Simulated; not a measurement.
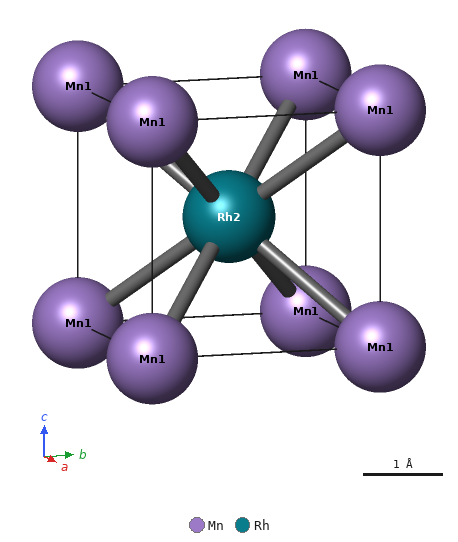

**Figure 1.** The structure (ball-and-stick view of the cell of the calculation, seen slightly off an axis; atoms are numbered from 1 in the order of the input). Near neighbours in the crystal (not all of them lie inside the picture): Mn has 8 Rh at 2.64 Å; Rh has 8 Mn at 2.64 Å.

## MnRh: a changed input and its effect

System: MnRh (Pm-3m, 2 atoms in the cell).
Method of run 1: DFT, PBE, PAW with the program's default frozen-core files, scalar-relativistic, spin-polarised.

The structure derives from an entry of the Crystallography Open Database. Text and figures count atoms from 1; the logs count them from 0 in places.

Input file, run 1:
```yaml
crystal:
  lattice:
    - [3.044, 0.0, 0.0]
    - [0.0, 3.044, 0.0]
    - [0.0, 0.0, 3.044]
  atoms:
    - { symbol: Mn, position: [0.0, 0.0, 0.0], spin: 3.196 }
    - { symbol: Rh, position: [0.5, 0.5, 0.5], spin: 0.494 }
magnetization:
  spin_polarized: true
  initial_magnetization: 3.69
  spin_locking: { lock_magnetization: hard }
kpoints:
  mp_grid: { grid: [13, 13, 13] }
scf:
  occupations: { method: fermi_dirac, width: 0.05 }
  lower_state_search: "off"
hamiltonian:
  xc: pbe
  pseudopotentials: { kind: paw }
output:
  forces: true
  stress: true
  eigenvalues: true
```

Launched with:
```bash
dft run input.yaml --threads 1 --pin off --max-ram 3072MiB --backend cpu --events-out ev --progress --plain --runs-dir out
```

Hardware: 1 thread of Arm Neoverse N1, 98 GiB of memory available, shared host.

Output, shortened to warnings, some set-up lines, iterations and results (run 1):
```
Warning: output.stress: scf.convergence.dr2_threshold = 1e-7 eV (the SCF's general default) is looser than the 2e-10 eV advised for a printed stress (1e-10 eV for each atom of the cell: 2). What an SCF threshold leaves in a stress goes as its square root, and in the free energy as the threshold itself, and one threshold admits the most on a small cell: of the crystals measured, under no hybrid …
Basis set: ecut = 420 eV, 515 PW (Γ), exchange–correlation on 48×48×48 points (8 copies of the dense FFT grid, shifted against one another)
Symmetry: 48 space group operations
k-points: 84 of 2197
Initial density: superposition of atomic densities (chi_scale 0.1, normalization cell)
[...]
SCF iter   1: F=—  HF=-10303.215305 eV  |F-HF|=—  |Δ(HF+E_count)|=         —  Δρ=1.12e-1 (↑9.47e-2 ↓1.12e-1)  dr2=1.69e1  dr2_m=8.83e-2  M=3.690 μB ∫|m|=3.690 μB  β_m=0.30  …
SCF iter   2: F=—  HF=-10302.187928 eV  |F-HF|=—  |Δ(HF+E_count)|=    1.03e0  Δρ=6.33e-2 (↑5.75e-2 ↓6.33e-2)  dr2=3.45e0  dr2_m=8.18e-2  M=3.690 μB ∫|m|=3.703 μB  β_m=0.26  …
SCF iter   3: F=—  HF=-10301.823489 eV  |F-HF|=—  |Δ(HF+E_count)|=   3.64e-1  Δρ=2.21e-2 (↑2.06e-2 ↓2.21e-2)  dr2=1.01e-1  dr2_m=9.34e-2  M=3.690 μB ∫|m|=3.719 μB  β_m=0.32  …
SCF iter   4: F=—  HF=-10301.894827 eV  |F-HF|=—  |Δ(HF+E_count)|=   7.13e-2  Δρ=1.63e-2 (↑1.39e-2 ↓1.63e-2)  dr2=9.17e-3  dr2_m=5.37e-2  M=3.690 μB ∫|m|=3.743 μB  β_m=0.57  …
SCF iter   5: F=—  HF=-10301.954975 eV  |F-HF|=—  |Δ(HF+E_count)|=   6.01e-2  Δρ=6.89e-3 (↑4.18e-3 ↓6.89e-3)  dr2=4.24e-3  dr2_m=7.72e-3  M=3.690 μB ∫|m|=3.794 μB  β_m=0.78  …
SCF iter   6: F=—  HF=-10301.960392 eV  |F-HF|=—  |Δ(HF+E_count)|=   5.42e-3  Δρ=3.90e-3 (↑3.90e-3 ↓2.94e-3)  dr2=1.37e-2  dr2_m=1.51e-4  M=3.690 μB ∫|m|=3.826 μB  β_m=0.75  …
SCF iter   7: F=—  HF=-10301.959071 eV  |F-HF|=—  |Δ(HF+E_count)|=   1.32e-3  Δρ=1.17e-3 (↑1.17e-3 ↓5.83e-4)  dr2=5.79e-4  dr2_m=5.82e-5  M=3.690 μB ∫|m|=3.823 μB  β_m=0.87  …
SCF iter   8: F=—  HF=-10301.958997 eV  |F-HF|=—  |Δ(HF+E_count)|=   7.42e-5  Δρ=2.36e-4 (↑2.36e-4 ↓1.57e-4)  dr2=2.67e-5  dr2_m=4.14e-6  M=3.690 μB ∫|m|=3.822 μB  β_m=0.94  …
SCF iter   9: F=—  HF=-10301.958992 eV  |F-HF|=—  |Δ(HF+E_count)|=   5.33e-6  Δρ=4.24e-5 (↑2.24e-5 ↓4.24e-5)  dr2=1.81e-7  dr2_m=2.11e-7  M=3.690 μB ∫|m|=3.822 μB  β_m=0.97  …
SCF iter  10: F=-10301.958992 eV  HF=-10301.958992 eV  |F-HF|=2.88e-8  |Δ(HF+E_count)|=   1.52e-7  Δρ=8.04e-6 (↑4.96e-6 ↓8.04e-6)  dr2=3.33e-8  dr2_m=4.25e-9  M=3.690 μB …
SCF iter  11: F=-10301.958992 eV  HF=-10301.958992 eV  |F-HF|=5.15e-9  |Δ(HF+E_count)|=   3.09e-9  Δρ=2.29e-6 (↑2.29e-6 ↓1.83e-6)  dr2=5.47e-9  dr2_m=6.82e-11  M=3.690 μB …
SCF 1 converged in 11 iterations: F = -10301.958992 eV  dr2 = 5.47e-9
SCF converged after 11 iterations
Stability checked in part: among states of this total moment the steps that led to this state did not find it unstable. No probe was made; neither looks for a lower state of another moment (fixed_total_moment; see scf.lower_state_search)
an eigenvalue changed by more than its tolerance at an iteration that met the thresholds in force, so the SCF went on 1 time: the last check found none over its tolerance
Magnetization: 3.6900 μB (17.8450 up, 14.1550 down)
Absolute magnetization: 3.8166 μB (∫|ρ↑−ρ↓|, with the PAW one-centre terms)
Spin contamination: 0.1601 ħ² per cell (⟨S²⟩ above its minimum at these occupations)
Per-site moments (μB) at R_I (Å): [(3.3067814321386564, 1.0874247982619303), (0.3361685512998737, 1.0874247982619303)]
Free energy (F): -10301.958992 eV
Harris-Foulkes:  -10301.958992 eV  (|F-HF|=5.15e-9)
Internal energy: -10301.937426 eV  (E = F + TS)
E sigma→0 (E₀):  -10301.948209 eV
Entropy (-TS):   -0.021566 eV (-10.783 meV/atom)
Fermi energy:    18.571343 (↑ 18.228865, ↓ 18.913821) eV
--- Per-component energies (eV) ---
  E_band       = -334.045506
  E_kinetic    = 874.017544
  E_local      = -3458.671662  (includes V_loc(G=0)·N_el)
  E_nonlocal   = 600.163734
  E_hartree    = 1322.501731
  E_xc         = -334.408331
  E_vxc        = -422.458506  (∫ρ·V_xc dr)
  E_paw        = -4888.771136  (= ΣΔE_a)
  E_vpaw       = -572.100121  (= ΣTr[D̂ρ^β])
  E_aug_tail   = 0.000860  (compensation charges beyond the density's cutoff)
  E_ewald      = -4416.770166
  E_smearing   = -0.021566  (= −TS)
  E_closure    = 0.000000  (closes the sum)
  Σ components = -10301.958992   (vs F -10301.958992, Δ=0.00e0)
--- Forces (eV/Å), atoms counted from 1 ---
  atom   1  Mn    -0.00000000    -0.00000000    -0.00000000
  atom   2  Rh     0.00000000    -0.00000000     0.00000000
  max |Σ_I F_I| component: 8.43e-29 eV/Å
--- Stress (GPa, compression-positive) ---
       -4.327703       0.000000       0.000000
        0.000000      -4.327703       0.000000
        0.000000       0.000000      -4.327703
  P = ⅓ Tr σ = -4.3277 GPa (-43.277 kbar)
```

For run 2 the input was changed thus:
```diff
-  occupations: { method: fermi_dirac, width: 0.05 }
+  occupations: { method: tetrahedron_uncorrected }
+  hubbard: { sites: [{ species: Mn, l: d, u_eff: 6.0 }], double_counting: fll }
```

How does run 2 compare with run 1?

The total moment is fixed by the input in run 1 and run 2, so the state need not be the lowest. The total energies belong to different models, so their difference says nothing on which is more stable or more accurate. The pressure goes from −4.33 to 18.71 GPa. The SCF takes 12 iterations against 11.

Output, shortened to warnings, some set-up lines, iterations and results (run 2):
```
Warning: output.stress: scf.convergence.dr2_threshold = 1e-7 eV (the SCF's general default) is looser than the 2e-10 eV advised for a printed stress (1e-10 eV for each atom of the cell: 2). What an SCF threshold leaves in a stress goes as its square root, and in the free energy as the threshold itself, and one threshold admits the most on a small cell: of the crystals measured, under no hybrid …
Basis set: ecut = 420 eV, 515 PW (Γ), exchange–correlation on 48×48×48 points (8 copies of the dense FFT grid, shifted against one another)
Symmetry: 48 space group operations
k-points: 84 of 2197
Initial density: superposition of atomic densities (chi_scale 0.1, normalization cell)
[...]
SCF iter   1: F=—  HF=-10299.154876 eV  |F-HF|=—  |Δ(HF+E_count)|=         —  Δρ=1.16e-1 (↑1.16e-1 ↓5.87e-2)  dr2=6.34e0  dr2_m=1.11e0  M=3.690 μB ∫|m|=3.992 μB  β_m=0.30  …
SCF iter   2: F=—  HF=-10298.839013 eV  |F-HF|=—  |Δ(HF+E_count)|=   3.16e-1  Δρ=6.53e-2 (↑5.85e-2 ↓6.53e-2)  dr2=4.04e-1  dr2_m=8.92e-1  M=3.690 μB ∫|m|=4.335 μB  β_m=0.42  …
SCF iter   3: F=—  HF=-10299.318253 eV  |F-HF|=—  |Δ(HF+E_count)|=   4.79e-1  Δρ=6.31e-2 (↑6.31e-2 ↓2.47e-2)  dr2=5.55e-1  dr2_m=4.73e-1  M=3.690 μB ∫|m|=4.541 μB  β_m=0.54  …
SCF iter   4: F=—  HF=-10299.561219 eV  |F-HF|=—  |Δ(HF+E_count)|=   2.43e-1  Δρ=1.59e-2 (↑1.59e-2 ↓1.22e-2)  dr2=1.44e-1  dr2_m=1.00e-2  M=3.690 μB ∫|m|=4.840 μB  β_m=0.49  …
SCF iter   5: F=—  HF=-10299.535717 eV  |F-HF|=—  |Δ(HF+E_count)|=   2.55e-2  Δρ=7.30e-3 (↑2.38e-3 ↓7.30e-3)  dr2=2.06e-2  dr2_m=2.98e-3  M=3.690 μB ∫|m|=4.961 μB  β_m=0.74  …
SCF iter   6: F=—  HF=-10299.547608 eV  |F-HF|=—  |Δ(HF+E_count)|=   1.19e-2  Δρ=5.25e-3 (↑1.36e-3 ↓5.25e-3)  dr2=8.03e-3  dr2_m=2.34e-3  M=3.690 μB ∫|m|=4.997 μB  β_m=0.77  …
SCF iter   7: F=—  HF=-10299.547710 eV  |F-HF|=—  |Δ(HF+E_count)|=   1.02e-4  Δρ=8.27e-4 (↑6.45e-4 ↓8.27e-4)  dr2=2.78e-4  dr2_m=6.90e-5  M=3.690 μB ∫|m|=5.025 μB  β_m=0.88  …
SCF iter   8: F=—  HF=-10299.547772 eV  |F-HF|=—  |Δ(HF+E_count)|=   6.21e-5  Δρ=2.14e-4 (↑2.14e-4 ↓1.35e-4)  dr2=8.26e-6  dr2_m=5.86e-6  M=3.690 μB ∫|m|=5.028 μB  β_m=0.94  …
SCF iter   9: F=—  HF=-10299.547779 eV  |F-HF|=—  |Δ(HF+E_count)|=   6.37e-6  Δρ=2.52e-5 (↑1.52e-5 ↓2.52e-5)  dr2=1.70e-7  dr2_m=6.04e-8  M=3.690 μB ∫|m|=5.030 μB  β_m=0.97  …
SCF iter  10: F=—  HF=-10299.547779 eV  |F-HF|=—  |Δ(HF+E_count)|=   1.66e-7  Δρ=1.06e-5 (↑1.06e-5 ↓1.06e-5)  dr2=1.49e-7  dr2_m=2.99e-9  M=3.690 μB ∫|m|=5.030 μB  β_m=0.97  …
SCF iter  11: F=-10299.547779 eV  HF=-10299.547779 eV  |F-HF|=6.37e-9  |Δ(HF+E_count)|=   2.27e-8  Δρ=3.00e-6 (↑2.05e-6 ↓3.00e-6)  dr2=7.55e-9  dr2_m=2.52e-10  M=3.690 μB …
SCF iter  12: F=-10299.547779 eV  HF=-10299.547779 eV  |F-HF|=1.13e-10  |Δ(HF+E_count)|=   1.04e-9  Δρ=3.76e-7 (↑2.90e-7 ↓3.76e-7)  dr2=1.22e-10  dr2_m=2.98e-12  M=3.690 μB …
SCF 1 converged in 12 iterations: F = -10299.547779 eV  dr2 = 1.22e-10
SCF converged after 12 iterations
Stability checked in part: among states of this total moment the steps that led to this state did not find it unstable. No probe was made; neither looks for a lower state of another moment (fixed_total_moment; see scf.lower_state_search)
an eigenvalue changed by more than its tolerance at an iteration that met the thresholds in force, so the SCF went on 1 time: the last check found none over its tolerance
Magnetization: 3.6900 μB (17.8450 up, 14.1550 down)
Absolute magnetization: 5.0296 μB (∫|ρ↑−ρ↓|, with the PAW one-centre terms)
Spin contamination: 0.8601 ħ² per cell (⟨S²⟩ above its minimum at these occupations)
Per-site moments (μB) at R_I (Å): [(4.223925269565589, 1.0874247982619303), (-0.5607474193963057, 1.0874247982619303)]
Free energy (F): -10299.547779 eV
Harris-Foulkes:  -10299.547779 eV  (|F-HF|=1.13e-10)
Internal energy: -10299.547660 eV  (E = F + TS)
E sigma→0 (E₀):  -10299.547779 eV
Entropy (-TS):   -0.000119 eV (-0.060 meV/atom)
Fermi energy:    19.076080 (↑ 18.214759, ↓ 19.937402) eV
--- Per-component energies (eV) ---
  E_band       = -341.596535
  E_kinetic    = 874.345194
  E_local      = -3465.824976  (includes V_loc(G=0)·N_el)
  E_nonlocal   = 605.328373
  E_hartree    = 1327.532649
  E_xc         = -334.584239
  E_vxc        = -422.671862  (∫ρ·V_xc dr)
  E_hubbard    = 1.457032  (on-site DFT+U / exact-exchange correction)
  E_vhub       = -13.060701  (the Hubbard potential's part of the band-sum identity)
  E_paw        = -4891.032389  (= ΣΔE_a)
  E_vpaw       = -574.778765  (= ΣTr[D̂ρ^β])
  E_aug_tail   = 0.000863  (compensation charges beyond the density's cutoff)
  E_ewald      = -4416.770166
  E_smearing   = -0.000119  (= −TS)
  E_closure    = 0.000000  (closes the sum)
  Σ components = -10299.547779   (vs F -10299.547779, Δ=0.00e0)
--- Forces (eV/Å), atoms counted from 1 ---
  atom   1  Mn    -0.00000000     0.00000000     0.00000000
  atom   2  Rh     0.00000000     0.00000000     0.00000000
  max |Σ_I F_I| component: 8.03e-29 eV/Å
--- Stress (GPa, compression-positive) ---
       18.713452       0.000000       0.000000
        0.000000      18.713452       0.000000
        0.000000       0.000000      18.713452
  P = ⅓ Tr σ = 18.7135 GPa (187.135 kbar)
Occupation matrices written to [file]
```

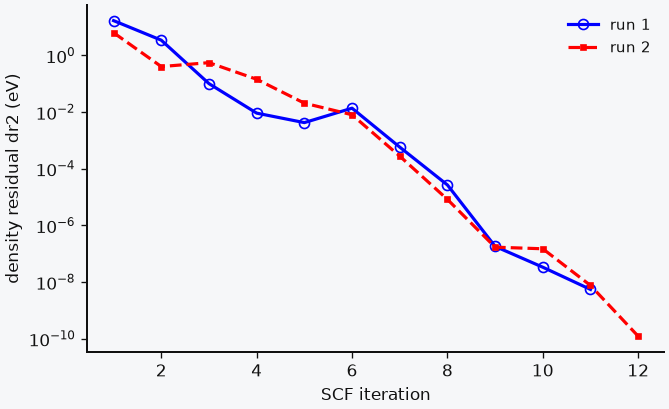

**Figure 2.** Convergence of the two runs: density residual dr2 against the SCF iteration. Run 1 takes 11 iterations in all, and run 2 takes 12.

The two runs side by side:

```csv
quantity,run 1,run 2
outcome,converged,converged
free energy per atom (eV),−5150.9795,−5149.7739
"energy per atom, smearing taken to zero (eV)",−5150.9741,−5149.7739
net moment of the cell (μB),3.69,3.69
absolute moment of the cell (μB),3.82,5.03
pressure (GPa),−4.33,18.71
largest force (eV/Å),0.000,0.000
SCF iterations,11,12
irreducible k-points,84,84
plane waves at Γ,515,515
wall time (shared host),15 s,20 s
```

For both runs: Warnings: the SCF threshold is looser than advised for the printed stress. For run 2: The cell is under a pressure of 18.7 GPa at this level, so it is not at its equilibrium volume.
